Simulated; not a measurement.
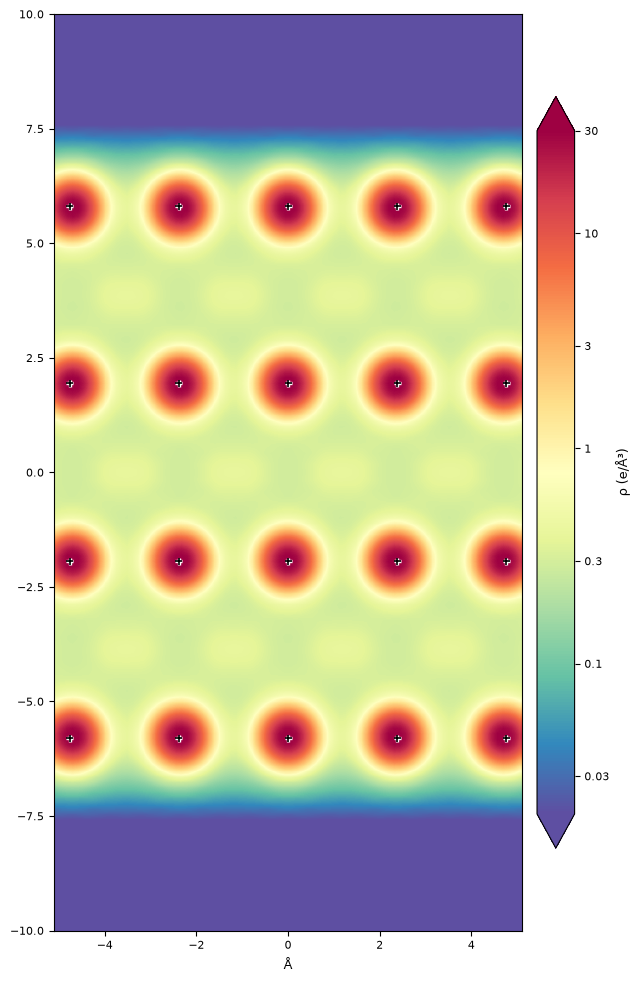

The valence pseudo-density on a plane through atoms (crosses mark nuclei in the plane).

These are results of DFT LDA, scalar-relativistic, plane waves, PAW, not measurements.

Candidates:
A. Cu, a = 3.52 Å, b = 3.52 Å, c = 3.52 Å, α = 90.00°, β = 90.00°, γ = 90.00°. Space group Fm-3m; computed without spin polarisation.
B. Fe (slab), a = 2.38 Å, b = 2.38 Å, c = 26.67 Å, α = 90.00°, β = 90.00°, γ = 109.47°. Spin-polarised.
C. LuSi$_{2}$Rh$_{2}$, a = 3.96 Å, b = 3.96 Å, c = 9.74 Å, α = 90.00°, β = 90.00°, γ = 90.00°. Space group I4/mmm; computed without spin polarisation.

**Which candidate gave the map?**

Candidate B: Fe on the (100) plane of the calculation cell, a cut from vacuum to vacuum, which holds Fe. Fe–Fe (2.38 Å): ρ is about 0.41 e/Å³ halfway.

Timing: 3 timed runs behind this needed 9.2 s to 11 min of wall time each, on 1 to 2 threads of Arm Neoverse V1 or Intel Xeon at 2.5 GHz (Skylake/Cascade Lake). The hosts were shared, and the program was a development build.
